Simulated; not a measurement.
## From Os to Re

System: Os (2 atoms in the cell).
Method of the first run: DFT PBE, scalar-relativistic, plane waves, PAW, no spin polarisation.
System of the second run: Re (P6₃/mmc, 2 atoms in the cell).

On the first run: The structure derives from a Materials Project entry. On the second run: The structure was made by swapping elements on the sites of another compound; it need not be a known phase. It belongs to a series of runs on one base structure; here: Os -> Re on all its sites. Text and figures count atoms from 1; the logs count them from 0 in places.

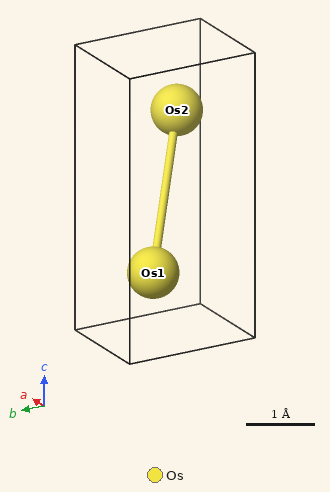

Figure 1. The input geometry (ball-and-stick view of the cell of the calculation, seen at an oblique angle; atoms are numbered from 1 in the order of the input). Near neighbours in the crystal (not all of them lie inside the picture): Os has 12 Os at 2.68 to 2.75 Å.

## Input file, the first run
```yaml
crystal:
  lattice:
    - [2.7461342319, 0.0, 0.0]
    - [-1.373067116, 2.3782220071, 0.0]
    - [0.0, 0.0, 4.32631422]
  atoms:
    - { symbol: Os, position: [0.33333333, 0.66666667, 0.25] }
    - { symbol: Os, position: [0.66666667, 0.33333333, 0.75] }
basis:
  ecutwfc: 420
kpoints:
  mp_grid: { grid: [6, 6, 4] }
hamiltonian:
  xc: pbe
scf:
  occupations: { method: gaussian, width: 0.1 }
output:
  forces: true
  stress: true
  eigenvalues: true
```

Command:
```bash
dft run input.yaml --threads 1 --pin off --max-ram 2560MiB --backend cpu --events-out ev --progress --plain --runs-dir out
```

Hardware: 1 thread of Intel Xeon (Granite Rapids), 128 GiB of memory available, shared host.

## Output, shortened to warnings, some set-up lines, iterations and results (the first run)
```
Basis set: ecut = 420 eV, 561 PW (Γ), exchange–correlation on 40×40×60 points (8 copies of the dense FFT grid, shifted against one another)
Symmetry: 24 space group operations
k-points: 21 of 144
Initial density: superposition of atomic densities (neutral atoms: chi_scale 0, normalization atom), corrected by the library's trained network
[...]
SCF iter   1: F=—  HF=-22769.015988 eV  |F-HF|=—  |Δ(HF+E_count)|=         —  Δρ=1.03e-2  dr2=1.29e-2  ethr=1.77e-3  ⟨swp⟩=4.8  Hψ=1645  notcnv=0
SCF iter   2: F=—  HF=-22769.017551 eV  |F-HF|=—  |Δ(HF+E_count)|=   1.56e-3  Δρ=4.69e-3  dr2=1.52e-3  ethr=4.03e-5  ⟨swp⟩=2.4  Hψ=766  notcnv=0
SCF iter   3: F=—  HF=-22769.018858 eV  |F-HF|=—  |Δ(HF+E_count)|=   1.31e-3  Δρ=1.24e-3  dr2=1.00e-4  ethr=4.74e-6  ⟨swp⟩=2.0  Hψ=567  notcnv=0
SCF iter   4: F=—  HF=-22769.018970 eV  |F-HF|=—  |Δ(HF+E_count)|=   1.12e-4  Δρ=5.76e-5  dr2=2.93e-7  ethr=3.13e-7  ⟨swp⟩=2.1  Hψ=562  notcnv=0
SCF iter   5: F=—  HF=-22769.018992 eV  |F-HF|=—  |Δ(HF+E_count)|=   2.17e-5  Δρ=3.19e-6  dr2=1.42e-9  ethr=9.17e-10  ⟨swp⟩=2.2  Hψ=630  notcnv=0
SCF iter   6: F=-22769.018992 eV  HF=-22769.018992 eV  |F-HF|=3.64e-12  |Δ(HF+E_count)|=  2.69e-10  Δρ=5.83e-7  dr2=4.20e-11  ethr=4.44e-12  ⟨swp⟩=1.7  Hψ=1281  notcnv=0
SCF 1 converged in 6 iterations: F = -22769.018992 eV  dr2 = 4.20e-11
SCF converged after 6 iterations
Free energy (F): -22769.018992 eV
Harris-Foulkes:  -22769.018992 eV  (|F-HF|=3.64e-12)
Internal energy: -22769.008259 eV  (E = F + TS)
E sigma→0 (E₀):  -22769.013625 eV
Entropy (-TS):   -0.010733 eV (-5.367 meV/atom)
Fermi energy:    26.038377 eV
--- Per-component energies (eV) ---
  E_band       = -138.976030
  E_kinetic    = 1123.662969
  E_local      = -1585.078472  (includes V_loc(G=0)·N_el)
  E_nonlocal   = -3.970082
  E_hartree    = 656.863033
  E_xc         = -533.685400
  E_vxc        = -568.498822  (∫ρ·V_xc dr)
  E_paw        = -18023.504664  (= ΣΔE_a)
  E_vpaw       = -418.817524  (= ΣTr[D̂ρ^β])
  E_aug_tail   = -0.000174  (compensation charges beyond the density's cutoff)
  E_ewald      = -4403.295469
  E_smearing   = -0.010733  (= −TS)
  E_closure    = 0.000000  (closes the sum)
  Σ components = -22769.018992   (vs F -22769.018992, Δ=0.00e0)
--- Forces (eV/Å), atoms counted from 1 ---
  atom   1  Os    -0.00000000     0.00000000    -0.00000000
  atom   2  Os     0.00000000    -0.00000000     0.00000000
  max |Σ_I F_I| component: 1.85e-17 eV/Å
--- Stress (GPa, compression-positive) ---
        6.747202       0.000000       0.000000
        0.000000       6.747202      -0.000000
        0.000000      -0.000000       1.800035
  P = ⅓ Tr σ = 5.0981 GPa (50.981 kbar)
```

For the second run the input was changed thus:
```diff
-    - [2.7461342319, 0.0, 0.0]
-    - [-1.373067116, 2.3782220071, 0.0]
-    - [0.0, 0.0, 4.32631422]
+    - [2.8436395647, 0.0, 0.0]
+    - [-1.4218197824, 2.4626641022, 0.0]
+    - [0.0, 0.0, 4.4945615283]
-    - { symbol: Os, position: [0.33333333, 0.66666667, 0.25] }
-    - { symbol: Os, position: [0.66666667, 0.33333333, 0.75] }
+    - { symbol: Re, position: [0.3333333333, 0.6666666667, 0.25] }
+    - { symbol: Re, position: [0.6666666667, 0.3333333333, 0.75] }
```

How does the second run compare with the first run?

The total energies belong to different systems, so their difference says nothing on which is more stable or more accurate. The pressure goes from 5.10 to −16.18 GPa. The volume per atom goes from 14.13 to 15.74 Å³. The number of SCF iterations is the same. The plane waves at Γ go from 561 to 615.

## Output, shortened to warnings, some set-up lines, iterations and results (the second run)
```
Basis set: ecut = 420 eV, 615 PW (Γ), exchange–correlation on 40×40×64 points (8 copies of the dense FFT grid, shifted against one another)
Symmetry: 24 space group operations
k-points: 21 of 144
Initial density: superposition of atomic densities (neutral atoms: chi_scale 0, normalization atom), corrected by the library's trained network
[...]
SCF iter   1: F=—  HF=-21736.065168 eV  |F-HF|=—  |Δ(HF+E_count)|=         —  Δρ=7.46e-3  dr2=5.67e-3  ethr=1.77e-3  ⟨swp⟩=5.0  Hψ=1726  notcnv=0
SCF iter   2: F=—  HF=-21736.068107 eV  |F-HF|=—  |Δ(HF+E_count)|=   2.94e-3  Δρ=3.70e-3  dr2=1.17e-3  ethr=1.89e-5  ⟨swp⟩=1.6  Hψ=633  notcnv=0
SCF iter   3: F=—  HF=-21736.069223 eV  |F-HF|=—  |Δ(HF+E_count)|=   1.12e-3  Δρ=4.31e-4  dr2=2.12e-5  ethr=3.91e-6  ⟨swp⟩=2.0  Hψ=507  notcnv=0
SCF iter   4: F=—  HF=-21736.069251 eV  |F-HF|=—  |Δ(HF+E_count)|=   2.83e-5  Δρ=3.27e-5  dr2=1.13e-7  ethr=7.05e-8  ⟨swp⟩=2.0  Hψ=542  notcnv=0
SCF iter   5: F=-21736.069251 eV  HF=-21736.069251 eV  |F-HF|=4.26e-9  |Δ(HF+E_count)|=   8.89e-9  Δρ=8.12e-6  dr2=1.15e-8  ethr=3.77e-10  ⟨swp⟩=2.3  Hψ=702  notcnv=0
SCF iter   6: F=-21736.069251 eV  HF=-21736.069251 eV  |F-HF|=7.28e-12  |Δ(HF+E_count)|=   1.14e-9  Δρ=7.80e-7  dr2=5.77e-11  ethr=3.82e-11  ⟨swp⟩=1.5  Hψ=1260  notcnv=0
SCF 1 converged in 6 iterations: F = -21736.069251 eV  dr2 = 5.77e-11
SCF converged after 6 iterations
Free energy (F): -21736.069251 eV
Harris-Foulkes:  -21736.069251 eV  (|F-HF|=7.28e-12)
Internal energy: -21736.064134 eV  (E = F + TS)
E sigma→0 (E₀):  -21736.066693 eV
Entropy (-TS):   -0.005117 eV (-2.559 meV/atom)
Fermi energy:    22.120005 eV
--- Per-component energies (eV) ---
  E_band       = -195.202273
  E_kinetic    = 1074.952810
  E_local      = -1627.204700  (includes V_loc(G=0)·N_el)
  E_nonlocal   = 97.134339
  E_hartree    = 575.584211
  E_xc         = -805.551054
  E_vxc        = -605.022000  (∫ρ·V_xc dr)
  E_paw        = -17317.542212  (= ΣΔE_a)
  E_vpaw       = -286.231063  (= ΣTr[D̂ρ^β])
  E_aug_tail   = -0.000144  (compensation charges beyond the density's cutoff)
  E_ewald      = -3733.437383
  E_smearing   = -0.005117  (= −TS)
  E_closure    = 0.000000  (closes the sum)
  Σ components = -21736.069251   (vs F -21736.069251, Δ=0.00e0)
--- Forces (eV/Å), atoms counted from 1 ---
  atom   1  Re    -0.00000000     0.00000000     0.00000000
  atom   2  Re     0.00000000    -0.00000000     0.00000000
  max |Σ_I F_I| component: 9.25e-18 eV/Å
--- Stress (GPa, compression-positive) ---
      -19.575254      -0.000000       0.000000
       -0.000000     -19.575254       0.000000
        0.000000       0.000000      -9.389604
  P = ⅓ Tr σ = -16.1800 GPa (-161.800 kbar)
```

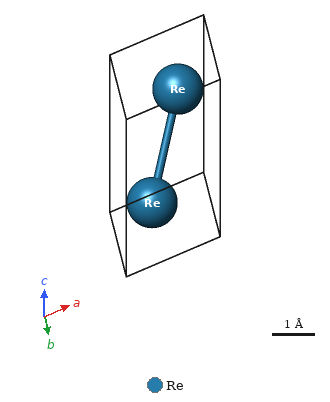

Figure 2. The input structure of the second run (ball-and-stick view of the cell of the calculation, seen at an oblique angle).

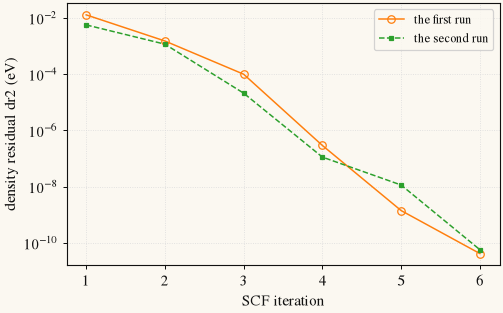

Figure 3. Convergence of the two runs: density residual dr2 against the SCF iteration. The first run takes 6 iterations in all, and the second run takes 6.

## The two runs side by side

| quantity | the first run | the second run |
| --- | --- | --- |
| outcome | converged | converged |
| free energy per atom (eV) | −11384.5095 | −10868.0346 |
| energy per atom, smearing taken to zero (eV) | −11384.5068 | −10868.0333 |
| gap on the mesh (eV) | 0.00 | 0.00 |
| pressure (GPa) | 5.10 | −16.18 |
| volume per atom (Å³) | 14.13 | 15.74 |
| largest force (eV/Å) | 0.000 | 0.000 |
| SCF iterations | 6 | 6 |
| irreducible k-points | 21 | 21 |
| plane waves at Γ | 561 | 615 |

For the first run: Spin–orbit coupling is left out, which matters for Os. For the second run: Spin–orbit coupling is left out, which matters for Re.
